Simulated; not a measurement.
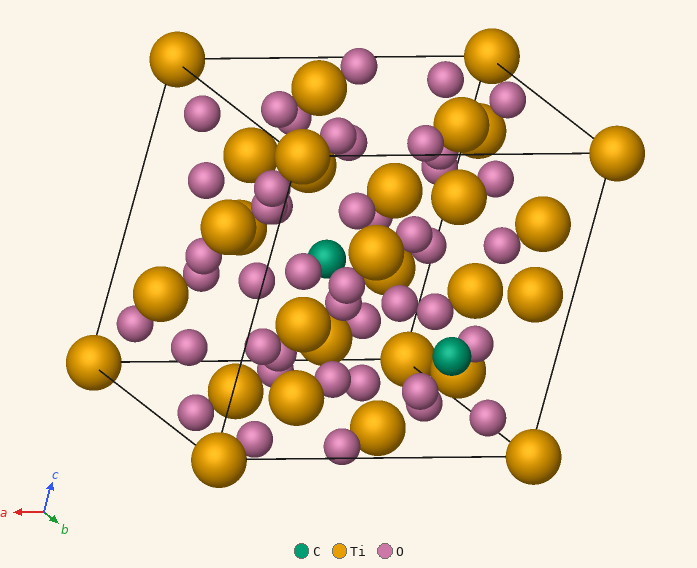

The figure gives a spheres-only picture of the atoms, viewed from a general direction. The outline marks the simulation cell.

Ti₁₇CO₃₆, space group I-4m2 (No. 119), a = 9.41 Å, b = 9.41 Å, c = 9.41 Å, α = 105.41°, β = 105.41°, γ = 117.93°.

Level of theory: DFT PBE, scalar-relativistic, plane waves, PAW. Settings were plane waves up to 420 eV, a 2×2×2 grid in reciprocal space, Gaussian smearing of 0.02 eV, no spin polarisation.

**What does the calculation say: metal or gapped?**

A semiconductor at this level, with a gap of 2.44 eV on the k-mesh (the true edges may lie between mesh points, so the gap can be somewhat smaller).

The initial geometry was a structure listed in the Materials Project, repeated into a supercell with a point defect put in. The atoms were relaxed in a fixed cell with DFT PBE, scalar-relativistic, plane waves, PAW.

The PBE relaxation behind this (54 atoms in its input) took 7.1 min (wall time) on 8 threads of Arm Neoverse N1, with a peak memory of 2.7 GiB. The host was shared, so the time is rough. The program was a development build.
